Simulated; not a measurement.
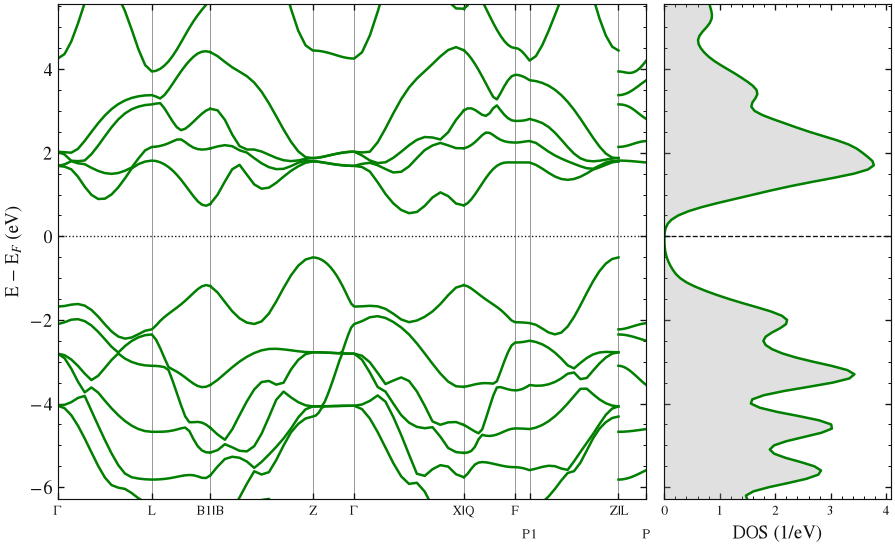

Band structure and density of states of WS2, space group R3m, 3 atoms in the primitive cell (a = 3.158 Å, c = 18.490 Å (hexagonal axes)). RPBE, built-in PAW, no spin polarisation, no spin-orbit coupling, 10×10×10 k mesh, 420 eV cutoff, Fermi-Dirac smearing of 0.05 eV. Energies are counted from the Fermi level. The DOS curve is built from the levels of the k mesh with Gaussians 0.55 eV wide, which also blur the band edges; ripples of that width can come from the mesh.

A semiconductor. The gap along this path is 1.06 eV and indirect, from the valence-band top at Z to the conduction-band bottom between Γ and X; the smallest direct gap is 1.90 eV, between L and B1. The top valence level at Z is a single band, not degenerate (spin aside). The top valence band spans 1.9 eV and the lowest conduction band 1.3 eV. The direct gaps are 3.84 eV at P1, 3.84 eV at P and 3.37 eV at Γ.

Spin-orbit coupling is left out, which matters for W. The PAW data sets were made with another functional. LDA, GGA and most meta-GGA functionals understate gaps. The cell is at 7 GPa in this functional. In reduced coordinates of the cell that was run, L is (0.5, 0, 0), B1 is (0.5, 0.181, −0.181), B is (0.819, 0.5, 0.181), Z is (0.5, 0.5, 0.5), X is (0.341, 0, −0.341), Q is (0.659, 0.341, 0), F is (0.5, 0.5, 0), P1 is (0.659, 0.659, 0.181) and P is (0.819, 0.341, 0.341).

Cost: the RPBE band structure behind this (3 atoms in its input) took 16 s (wall time) on 2 threads of Intel Xeon at 2.7 GHz, with a peak memory of 0.45 GiB. Command: `dft run input.yaml --threads 2 --pin off --max-ram 5632MiB --backend cpu --events-out ev --progress --plain --runs-dir out`. The host was shared, so the time is rough. The program was a development build.
